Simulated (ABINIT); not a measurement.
## Ru: geometry relaxation (part 2 of 2)

Continued. System: Ru (P6₃/mmc, 2 atoms in the cell). Method: Kohn-Sham DFT of a periodic cell, PBEsol, JTH PAW PBE v2.0, no spin polarisation (ABINIT 10.8.3); cutoff 408.17 eV, 11×11×6 k-mesh, fermi-dirac of 0.05 eV. The structure derives from an entry of the Crystallography Open Database.

What the program printed, continued:
```
 Cartesian coordinates (xcart) [bohr]
  2.54221629559087E+00  1.46774926262274E+00  6.03170905072862E+00
 -4.82903045058210E-16  2.93549852524548E+00  2.01056968357621E+00
 Reduced coordinates (xred)
  6.66666666666666E-01  3.33333333333333E-01  7.50000000000000E-01
  3.33333333333333E-01  6.66666666666666E-01  2.50000000000000E-01
 Cartesian forces (fcart) [Ha/bohr]; max,rms= 2.80860E-22 1.62155E-22 (free atoms)
 -0.00000000000000E+00 -0.00000000000000E+00 -2.80860015007514E-22
 -0.00000000000000E+00 -0.00000000000000E+00  2.80860015007514E-22
 Gradient of E wrt nuclear positions in reduced coordinates (gred)
  0.00000000000000E+00 -0.00000000000000E+00  2.25875452601147E-21
 -0.00000000000000E+00 -0.00000000000000E+00 -2.25875452601147E-21
 Scale of Primitive Cell (acell) [bohr]
  5.08443259118175E+00  5.08443259124695E+00  8.04227873430482E+00
 Real space primitive translations (rprimd) [bohr]
  5.08443259118175E+00  0.00000000000000E+00  0.00000000000000E+00
 -2.54221629559088E+00  4.40324778786822E+00  0.00000000000000E+00
  0.00000000000000E+00  0.00000000000000E+00  8.04227873430482E+00
 Unitary Cell Volume (ucvol) [Bohr^3]=  1.80050669481228E+02
 Angles (23,13,12)= [degrees]
  9.00000000000000E+01  9.00000000000000E+01  1.19999999999576E+02
 Lengths [Bohr]
  5.08443259118175E+00  5.08443259124695E+00  8.04227873430482E+00
 Stress tensor in cartesian coordinates (strten) [Ha/bohr^3]
 -1.36612333251351E-06  0.00000000000000E+00  0.00000000000000E+00
  0.00000000000000E+00 -1.36612550355464E-06  0.00000000000000E+00
  0.00000000000000E+00  0.00000000000000E+00 -6.08085075021192E-06
 Total energy (etotal) [Ha]= -1.91369616998312E+02

 Difference of energy with previous step (new-old):
           Absolute (Ha)=-3.05686E-04
           Relative     =-1.59736E-06

--- Iteration: ( 3/60) Internal Cycle: (1/1)
--------------------------------------------------------------------------------

---SELF-CONSISTENT-FIELD CONVERGENCE--------------------------------------------

--- !BeginCycle
iteration_state: {dtset: 1, itime: 3, icycle: 1, }
solver: {iscf: 17, nstep: 100, nline: 4, wfoptalg: 10, }
tolerances: {tolvrs: 1.00E-09, }
...

     iter   Etot(hartree)      deltaE(h)  residm     nres2
 ETOT  1  -191.36961794669    -1.914E+02 6.080E-06 3.635E-04
 ETOT  2  -191.36961723252     7.142E-07 7.717E-07 4.314E-05
 ETOT  3  -191.36961711761     1.149E-07 6.492E-08 1.098E-06
 ETOT  4  -191.36961712130    -3.693E-09 1.164E-08 1.245E-07
 ETOT  5  -191.36961712121     8.399E-11 4.360E-09 2.014E-09
 ETOT  6  -191.36961712124    -2.188E-11 8.777E-10 6.118E-10

 At SCF step    6       nres2   =  6.12E-10 < tolvrs=  1.00E-09 =>converged.

 Cartesian components of stress tensor (hartree/bohr^3)
  sigma(1 1)=  9.37174008E-07  sigma(3 2)=  0.00000000E+00
  sigma(2 2)=  9.37171838E-07  sigma(3 1)=  0.00000000E+00
  sigma(3 3)= -1.48483746E-06  sigma(2 1)=  0.00000000E+00

--- !ResultsGS
iteration_state: {dtset: 1, itime: 3, icycle: 1, }
comment   : Summary of ground state results
lattice_vectors:
- [  5.0846358,   0.0000000,   0.0000000, ]
- [ -2.5423179,   4.4034238,   0.0000000, ]
- [  0.0000000,   0.0000000,   8.0436916, ]
lattice_lengths: [   5.08464,    5.08464,    8.04369, ]
lattice_angles: [ 90.000,  90.000, 120.000, ] # degrees, (23, 13, 12)
lattice_volume:   1.8009670E+02
convergence: {deltae: -2.188E-11, res2:  6.118E-10, residm:  8.777E-10, diffor: null, }
etotal    :  -1.91369617E+02
entropy   :   0.00000000E+00
fermie    :   5.34401310E-01
cartesian_stress_tensor: # hartree/bohr^3
- [  9.37174008E-07,   0.00000000E+00,   0.00000000E+00, ]
- [  0.00000000E+00,   9.37171838E-07,   0.00000000E+00, ]
- [  0.00000000E+00,   0.00000000E+00,  -1.48483746E-06, ]
pressure_GPa:  -3.8199E-03
xred      :
- [  6.6667E-01,   3.3333E-01,   7.5000E-01, Ru]
- [  3.3333E-01,   6.6667E-01,   2.5000E-01, Ru]
cartesian_forces: # hartree/bohr
- [ -1.58869504E-28,  -9.17233508E-29,  -0.00000000E+00, ]
- [  1.58869504E-28,   9.17233508E-29,  -0.00000000E+00, ]
force_length_stats: {min:   1.83446702E-28, max:   1.83446702E-28, mean:   1.83446702E-28, }
...

 Integrated electronic density in atomic spheres:
 ------------------------------------------------
 Atom  Sphere_radius  Integrated_density
    1        2.21047         13.73790624
    2        2.21047         13.73790624

---OUTPUT-----------------------------------------------------------------------

 Cartesian coordinates (xcart) [bohr]
  2.54231790021295E+00  1.46780792407865E+00  6.03276868279754E+00
 -6.30981663317595E-16  2.93561584815730E+00  2.01092289426584E+00
 Reduced coordinates (xred)
  6.66666666666666E-01  3.33333333333333E-01  7.50000000000000E-01
  3.33333333333333E-01  6.66666666666666E-01  2.50000000000000E-01
 Cartesian forces (fcart) [Ha/bohr]; max,rms= 1.58870E-28 1.05913E-28 (free atoms)
 -1.58869503864692E-28 -9.17233508207340E-29 -0.00000000000000E+00
  1.58869503864692E-28  9.17233508207340E-29 -0.00000000000000E+00
 Gradient of E wrt nuclear positions in reduced coordinates (gred)
  8.07793566946316E-28  4.72946550469589E-44  0.00000000000000E+00
 -8.07793566946316E-28 -4.72946550469589E-44 -0.00000000000000E+00
 Scale of Primitive Cell (acell) [bohr]
  5.08463580042591E+00  5.08463580049111E+00  8.04369157706338E+00
 Real space primitive translations (rprimd) [bohr]
  5.08463580042591E+00  0.00000000000000E+00  0.00000000000000E+00
 -2.54231790021296E+00  4.40342377223595E+00  0.00000000000000E+00
  0.00000000000000E+00  0.00000000000000E+00  8.04369157706338E+00
 Unitary Cell Volume (ucvol) [Bohr^3]=  1.80096695195192E+02
 Angles (23,13,12)= [degrees]
  9.00000000000000E+01  9.00000000000000E+01  1.19999999999576E+02
 Lengths [Bohr]
  5.08463580042591E+00  5.08463580049111E+00  8.04369157706338E+00
 Stress tensor in cartesian coordinates (strten) [Ha/bohr^3]
  9.37174008217023E-07  0.00000000000000E+00  0.00000000000000E+00
  0.00000000000000E+00  9.37171838230610E-07  0.00000000000000E+00
  0.00000000000000E+00  0.00000000000000E+00 -1.48483745761319E-06
 Total energy (etotal) [Ha]= -1.91369617121236E+02

 Difference of energy with previous step (new-old):
           Absolute (Ha)=-1.22924E-07
           Relative     =-6.42339E-10

 At Broyd/MD step   3, gradients are converged :
  max grad (force/stress) = 1.4848E-04 < tolmxf= 5.0000E-04 ha/bohr (free atoms)

================================================================================

 ----iterations are completed or convergence reached----

 Mean square residual over all n,k,spin=   22.878E-13; max=  87.772E-11
 reduced coordinates (array xred) for    2 atoms
       0.666666666667      0.333333333333      0.750000000000
       0.333333333333      0.666666666667      0.250000000000
 rms dE/dt=  4.9161E-28; max dE/dt=  1.0771E-27; dE/dt below (all hartree)
    1       0.000000000000      0.000000000000      0.000000000000
    2      -0.000000000000      0.000000000000      0.000000000000

 cartesian coordinates (angstrom) at end:
    1      1.34533669475077     0.77673050287832     3.19240370342000
    2     -0.00000000000000     1.55346100575664     1.06413456780667

 cartesian forces (hartree/bohr) at end:
    1     -0.00000000000000    -0.00000000000000    -0.00000000000000
    2      0.00000000000000     0.00000000000000    -0.00000000000000
 frms,max,avg= 1.0591300E-28 1.5886950E-28   0.000E+00  0.000E+00  0.000E+00 h/b

 cartesian forces (eV/Angstrom) at end:
    1     -0.00000000000000    -0.00000000000000    -0.00000000000000
    2      0.00000000000000     0.00000000000000    -0.00000000000000
 frms,max,avg= 5.4462656E-27 8.1693984E-27   0.000E+00  0.000E+00  0.000E+00 e/A
 length scales=  5.084635800426  5.084635800491  8.043691577063 bohr
              =  2.690673389502  2.690673389536  4.256538271227 angstroms
 Fermi (or HOMO) energy (hartree) =   0.53440   Average Vxc (hartree)=  -0.49429
 Eigenvalues (hartree) for nkpt=  64  k points:
 kpt#   1, nband= 20, wtk=  0.00138, kpt=  0.0000  0.0000  0.0000 (reduced coord)
  -2.14959   -2.14145   -1.06734   -1.03076   -1.03076   -1.02410   -1.02410   -1.02247
   0.23639    0.30194    0.43841    0.43841    0.44522    0.46445    0.46445    0.48434
   0.48434    0.58172    0.58172    0.58568
      occupation numbers for kpt#   1
   2.00000    2.00000    2.00000    2.00000    2.00000    2.00000    2.00000    2.00000
   2.00000    2.00000    2.00000    2.00000    2.00000    2.00000    2.00000    2.00000
   2.00000    0.00000    0.00000    0.00000
 prteigrs : prtvol=0 or 1, do not print more k-points.

 Fermi (or HOMO) energy (eV) =  14.54180   Average Vxc (eV)= -13.45022
 Eigenvalues (   eV  ) for nkpt=  64  k points:
 kpt#   1, nband= 20, wtk=  0.00138, kpt=  0.0000  0.0000  0.0000 (reduced coord)
 -58.49329  -58.27186  -29.04373  -28.04839  -28.04839  -27.86715  -27.86715  -27.82289
   6.43247    8.21608   11.92981   11.92981   12.11517   12.63831   12.63831   13.17951
  13.17951   15.82936   15.82936   15.93720
 prteigrs : prtvol=0 or 1, do not print more k-points.

--- !EnergyTerms
iteration_state     : {dtset: 1, itime: 3, icycle: 1, }
comment             : Components of total free energy in Hartree
kinetic             :  2.30265732842816E+01
hartree             :  2.70412637917421E+01
xc                  : -7.79037340402508E+00
Ewald energy        : -1.64932050779969E+02
psp_core            :  1.14281906085900E+01
local_psp           : -9.31912525999765E+01
PAW spherical_terms :  1.30486293750104E+01
internal            : -1.91369019724347E+02
'-kT*entropy'       : -6.04135672263225E-04
total_energy        : -1.91369623860019E+02
total_energy_eV     : -5.20743275060308E+03
...

--- !EnergyTermsDC
iteration_state     : {dtset: 1, itime: 3, icycle: 1, }
comment             : '"Double-counting" decomposition of free energy'
band_energy         : -1.44208847236180E+01
Ewald energy        : -1.64932050779969E+02
psp_core            :  1.14281906085900E+01
xc_dc               : -2.46412887261697E+01
PAW spherical_terms :  1.19702063560301E+00
internal            : -1.91369012985564E+02
'-kT*entropy'       : -6.04135672263225E-04
total_energy_dc     : -1.91369617121236E+02
total_energy_dc_eV  : -5.20743256723146E+03
...

--- !EnergyTermsWithPAWCore
iteration_state     : {dtset: 1, itime: 3, icycle: 1, }
comment             : 'Components of total free energy, including PAW core contributions'
Total energy        : -9.05762276250973E+03
Total energy DC     : -9.05762275577094E+03
Total energy (eV)   : -2.46470471461042E+05
Total energy DC (eV): -2.46470471277670E+05
...

 Cartesian components of stress tensor (hartree/bohr^3)
  sigma(1 1)=  9.37174008E-07  sigma(3 2)=  0.00000000E+00
  sigma(2 2)=  9.37171838E-07  sigma(3 1)=  0.00000000E+00
  sigma(3 3)= -1.48483746E-06  sigma(2 1)=  0.00000000E+00

-Cartesian components of stress tensor (GPa)         [Pressure= -3.8199E-03 GPa]
- sigma(1 1)=  2.75726113E-02  sigma(3 2)=  0.00000000E+00
- sigma(2 2)=  2.75725474E-02  sigma(3 1)=  0.00000000E+00
- sigma(3 3)= -4.36854262E-02  sigma(2 1)=  0.00000000E+00

== END DATASET(S) ==============================================================
================================================================================

 -outvars: echo values of variables after computation  --------
            acell      5.0846358004E+00  5.0846358005E+00  8.0436915771E+00 Bohr
           etotal     -1.9136961712E+02
            fcart     -1.5886950386E-28 -9.1723350821E-29 -0.0000000000E+00
                       1.5886950386E-28  9.1723350821E-29 -0.0000000000E+00
            rprim      1.0000000000E+00  0.0000000000E+00  0.0000000000E+00
                      -4.9999999999E-01  8.6602540379E-01  0.0000000000E+00
                       0.0000000000E+00  0.0000000000E+00  1.0000000000E+00
           strten      9.3717400822E-07  9.3717183823E-07 -1.4848374576E-06
                       0.0000000000E+00  0.0000000000E+00  0.0000000000E+00
           xangst      1.3453366948E+00  7.7673050288E-01  3.1924037034E+00
                      -3.3390111650E-16  1.5534610058E+00  1.0641345678E+00
             xred      6.6666666667E-01  3.3333333333E-01  7.5000000000E-01
                       3.3333333333E-01  6.6666666667E-01  2.5000000000E-01
 Calculation completed.
```

Trajectory as extended XYZ (Å, eV, eV/Å), 3 frames, from step=0 to step=2:
```
2
Lattice="2.7058 0.0000 0.0000 -1.3529 2.3433 0.0000 0.0000 0.0000 4.2819" Properties=species:S:1:pos:R:3:forces:R:3 step=0 energy=-5207.42425
Ru    1.3529    0.7811    3.2114    0.0000   0.0000   0.0000
Ru    0.0000    1.5622    1.0705    0.0000   0.0000   0.0000
2
Lattice="2.6906 0.0000 0.0000 -1.3453 2.3301 0.0000 0.0000 0.0000 4.2558" Properties=species:S:1:pos:R:3:forces:R:3 step=1 energy=-5207.43256
Ru    1.3453    0.7767    3.1918    0.0000   0.0000   0.0000
Ru    0.0000    1.5534    1.0639    0.0000   0.0000   0.0000
2
Lattice="2.6907 0.0000 0.0000 -1.3453 2.3302 0.0000 0.0000 0.0000 4.2565" Properties=species:S:1:pos:R:3:forces:R:3 step=2 energy=-5207.43257
Ru    1.3453    0.7767    3.1924    0.0000   0.0000   0.0000
Ru    0.0000    1.5535    1.0641    0.0000   0.0000   0.0000
```

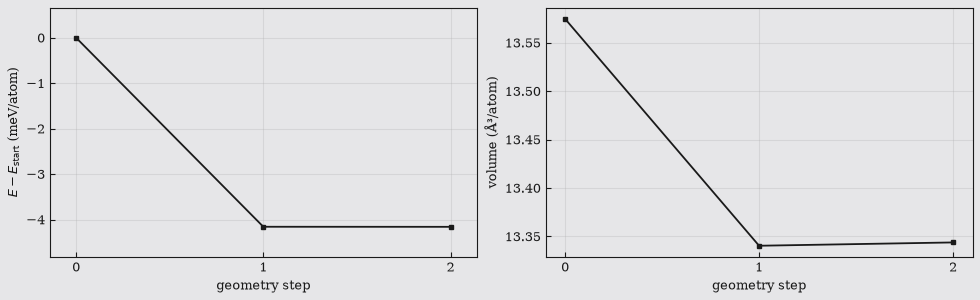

Progress of the relaxation, step by step (steps are counted from 0).

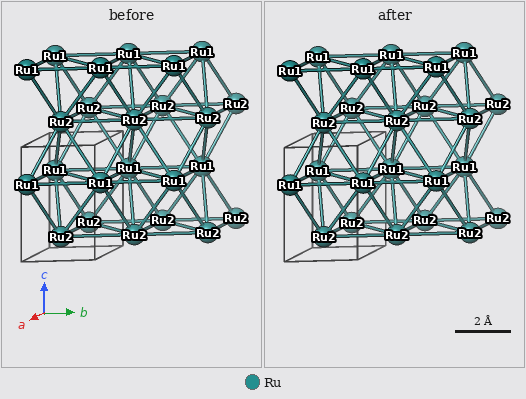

Before (left) and after (right) the relaxation, at one scale (ball-and-stick view of the cell of the calculation, repeated 2 × 3 × 2, seen slightly off an axis). The atoms keep their places relative to the cell (all moves are under 0.005 Å). The drawn cell changes as follows: a = b 2.706 → 2.691 Å (−0.6 %), c 4.282 → 4.257 Å (−0.6 %); the volume changes by −1.7 %. Among the contacts that change: Ru1–Ru2 2.650 → 2.635 Å, Ru1–Ru1 2.706 → 2.691 Å. The space group stays P6_3/mmc (No. 194). Over 2 geometry steps the energy falls by 4.2 meV per atom. All forces vanish by symmetry, so only the cell relaxes. (Atoms are counted from 1 in the order of the input.)

The run was set up as follows.

The input:
```
pp_dirpath "./"
pseudos "Ru.GGA_PBE-JTH.xml"

acell 3*1.0 Angstrom
rprim
     2.7058000000     0.0000000000     0.0000000000
    -1.3529000000     2.3432915376     0.0000000000
     0.0000000000     0.0000000000     4.2819000000
ntypat 1
znucl 44
natom 2
typat 1 1
xred
     0.6666666667     0.3333333333     0.7500000000
     0.3333333333     0.6666666667     0.2500000000
chkprim 0
chksymtnons 0
tolsym 1.0e-6

ecut 15.0
pawecutdg 30.0
pawxcdev 0

kptopt 1
ngkpt 11 11 6
nshiftk 1
shiftk 0.0 0.0 0.0

ixc -116133

nband 20
occopt 3
tsmear 0.00183747

nstep 100
tolvrs 1.0e-9

iomode 3
prtwf 0
prtden 0
prteig 0
prtebands 0
enunit 2

ionmov 22
ntime 60
tolmxf 0.0005
optcell 2
dilatmx 1.08
ecutsm 0.5
```

Launch command:
```bash
abinit run.abi > log 2>&1
```

Summary:

```json
{"quantity": "outcome", "value": "converged"}
{"quantity": "space group (tolerance 0.01 Å)", "value": "P6₃/mmc (194)"}
{"quantity": "electrons treated", "value": "32"}
{"quantity": "free energy", "value": "−5207.4326 eV"}
{"quantity": "Fermi energy", "value": "14.542 eV"}
{"quantity": "gap on the k-point mesh", "value": "none (metallic)"}
{"quantity": "pressure", "value": "0.00 GPa"}
{"quantity": "final volume", "value": "26.69 Å³"}
{"quantity": "largest force (length of the vector) at the end", "value": "under 0.001 eV/Å"}
{"quantity": "final cell", "value": "a = 2.691 Å, b = 2.691 Å, c = 4.257 Å, α = 90.00°, β = 90.00°, γ = 120.00°"}
{"quantity": "hardware", "value": "1 thread of Arm Neoverse V2, 24 GiB of memory available, shared host"}
```
